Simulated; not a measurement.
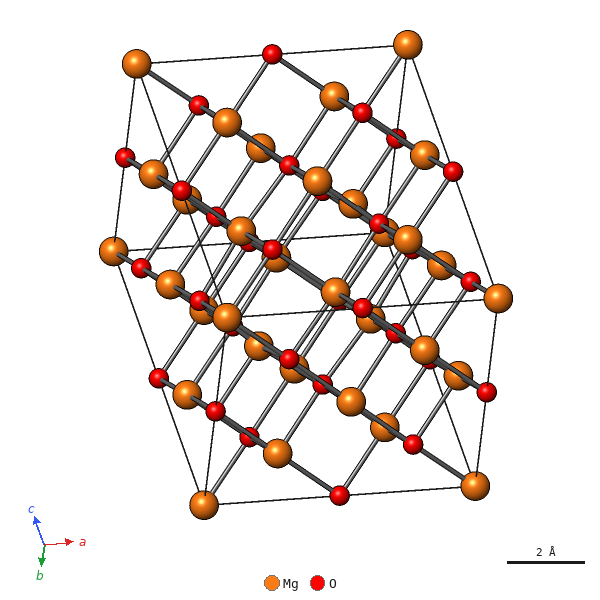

The crystal in a ball-and-stick representation, seen from a general direction. The supercell is drawn as a box. The host is MgO, in a cell of 32 sites, and the cell carries a charge of +1.

Where does the cell differ from the host, and how?

Answer. An oxygen vacancy. Around the empty site lie six Mg at about 2.2 Å.

Theory: DFT PBE, scalar-relativistic, plane waves, PAW. Numerical settings: a basis cut at 420 eV, 2×2×2 k-mesh, Gaussian smearing of 0.01 eV, collinear spins.

Does the calculation give a net moment?

Answer. Yes, 1.0 μB in the cell.

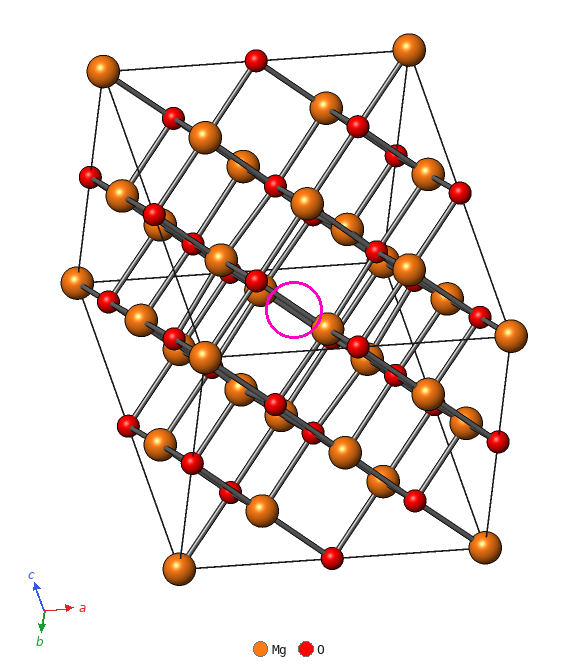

The same cell with a ring at the defect's site.

The atoms were relaxed in the host's cell with DFT PBE, scalar-relativistic, plane waves, PAW.

Cost: the PBE relaxation behind this (31 atoms in its input) needed 47 s on 4 threads of Arm Neoverse V1, with a peak memory of 1.2 GiB. The machine was shared with other jobs. The program was a development build.
